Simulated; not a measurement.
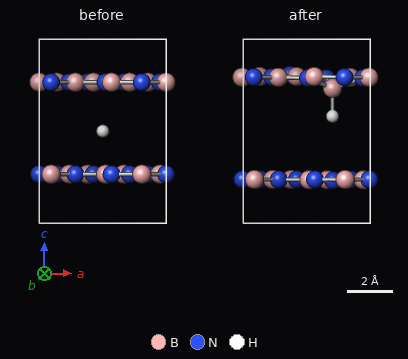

The structure of a defect cell of composition B$_{14}$HN$_{14}$ (cell charge −1) before (left) and after (right) a relaxation, at one scale.

Style: ball-and-stick. Shown: the cell of the calculation (origin shifted), along the b axis.

Case: H interstitial, charge -1, atoms relaxed.

The calculation used DFT PBE, scalar-relativistic, plane waves, PAW.

Input
```yaml
crystal:
  lattice:
    - [1.2560905718, -6.5268380678, 0.0]
    - [-6.280452859, 2.1756126893, 0.0]
    - [0.0, 0.0, -8.3431635353]
  atoms:
    - { symbol: B, position: [0.619047619, 0.5238095238, 0.75] }
    - { symbol: B, position: [0.3333333333, 0.6666666667, 0.75] }
    - { symbol: B, position: [0.0476190476, 0.8095238095, 0.75] }
    - { symbol: B, position: [0.4761904762, 0.0952380952, 0.75] }
    - { symbol: B, position: [0.1904761905, 0.2380952381, 0.75] }
    - { symbol: B, position: [0.9047619048, 0.380952381, 0.75] }
    - { symbol: B, position: [0.7619047619, 0.9523809524, 0.75] }
    - { symbol: B, position: [0.6666666667, 0.3333333333, 0.25] }
    - { symbol: B, position: [0.380952381, 0.4761904762, 0.25] }
    - { symbol: B, position: [0.0952380952, 0.619047619, 0.25] }
    - { symbol: B, position: [0.5238095238, 0.9047619048, 0.25] }
    - { symbol: B, position: [0.2380952381, 0.0476190476, 0.25] }
    - { symbol: B, position: [0.9523809524, 0.1904761905, 0.25] }
    - { symbol: B, position: [0.8095238095, 0.7619047619, 0.25] }
    - { symbol: "N", position: [0.619047619, 0.5238095238, 0.25] }
    - { symbol: "N", position: [0.3333333333, 0.6666666667, 0.25] }
    - { symbol: "N", position: [0.0476190476, 0.8095238095, 0.25] }
    - { symbol: "N", position: [0.4761904762, 0.0952380952, 0.25] }
    - { symbol: "N", position: [0.1904761905, 0.2380952381, 0.25] }
    - { symbol: "N", position: [0.9047619048, 0.380952381, 0.25] }
    - { symbol: "N", position: [0.7619047619, 0.9523809524, 0.25] }
    - { symbol: "N", position: [0.6666666667, 0.3333333333, 0.75] }
    - { symbol: "N", position: [0.380952381, 0.4761904762, 0.75] }
    - { symbol: "N", position: [0.0952380952, 0.619047619, 0.75] }
    - { symbol: "N", position: [0.5238095238, 0.9047619048, 0.75] }
    - { symbol: "N", position: [0.2380952381, 0.0476190476, 0.75] }
    - { symbol: "N", position: [0.9523809524, 0.1904761905, 0.75] }
    - { symbol: "N", position: [0.8095238095, 0.7619047619, 0.75] }
    - { symbol: H, position: [0.0262596586, 0.0028976376, -0.0155162158] }
total_charge: -1
basis:
  ecutwfc: 420
  xc_grid: 2
kpoints:
  mp_grid: { grid: [2, 2, 2], shift: [0.0, 0.0, 0.0] }
hamiltonian:
  xc: pbe
scf:
  occupations: { method: gaussian, width: 0.02 }
output:
  forces: true
  stress: false
  eigenvalues: true
  write_density: true
  write_potential: true
  elf: true
  volumetric_format: npy
relax:
  adjacent_minimum: "off"
  f_tol: 0.02
  max_steps: 60
```

Command:
```bash
dft run input.yaml --threads 4 --pin off --max-ram 8192MiB --backend cpu --events-out ev --progress --plain --runs-dir out
```

Question: Summarise the run.

Answer: Over 16 geometry steps the energy falls by 1.949 eV per cell of the calculation. The largest force component goes from 1.2 to 0.01 eV/Å. H29 moves most: 1.41 Å roughly along [3 1 1]. By element the largest moves are H 1.41 Å, N 0.34 Å, B 0.28 Å. The lattice vectors keep their values. Among the contacts that change: B12–H29 2.561 → 1.264 Å, B12–N17 1.450 → 1.540 Å, B10–N17 1.450 → 1.427 Å, B10–N16 1.450 → 1.461 Å. New near contacts form: B12–H29 (2.56 → 1.26 Å). Among the angles between lasting bonds that change: N17–B12–N18 120.0° → 111.5°. The run took 40 s on 4 threads of AMD EPYC 9R14 (Zen 4), on a shared host, peak memory 1.1 GiB.

Limits of the set-up: the periodic images lie only 6.6 Å apart, so the values are limited by the cell's size; the cell is charged, on a uniform background, and energies carry no finite-size correction.
